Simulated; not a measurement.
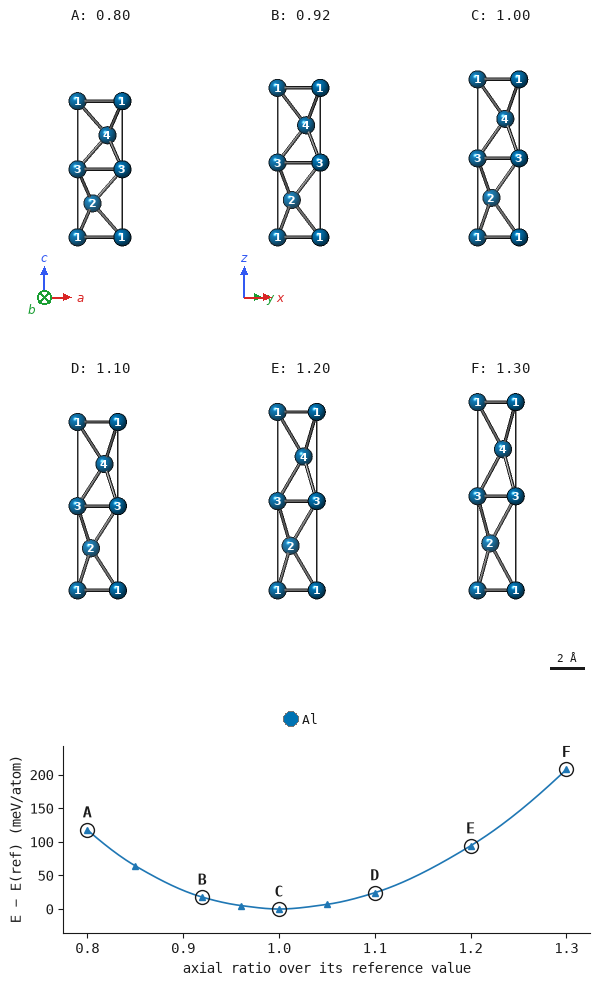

Solid Al (P6_3/mmc): the ratio of the cell's length along z to its lengths across, counted as 1 for the reference, is changed at fixed volume (a c/a path), with the atoms kept at their fractional coordinates. x, y and z are the Cartesian axes of the input. The lettered frames are marked on the plot. A ball-and-stick model of the cell of the calculation, repeated 1 × 1 × 1 with one cell outlined, seen along the b axis.

Level of theory: DFT PBEsol, scalar-relativistic, plane waves, PAW. (plane-wave cutoff 420 eV; k-point mesh 24 × 24 × 6; occupations gaussian; smearing width 0.15 eV; no spin polarisation). Energies (free energies at the smearing named) are counted from the relaxed crystal.

**Read off the main features of the energy profile.**

Of the computed points the lowest is at the relative ratio 1.00, 0.0 meV/atom. The end points stand at 118.0 meV/atom (0.80) and 207.9 meV/atom (1.30). The distortion keeps the space group P6_3/mmc. At the relative ratio 1.30 the cell of the drawing goes a 2.836 → 2.599 Å, b 2.836 → 2.599 Å, c 9.322 → 11.104 Å.

Run times: 9 of the runs behind this (PBEsol single point; inputs of 4 atoms) took 17 to 35 s of wall time each (median 26 s), on one thread of Intel Xeon at 2.5 GHz (Skylake/Cascade Lake). The hosts were shared, so the times are rough. The program was a development build.
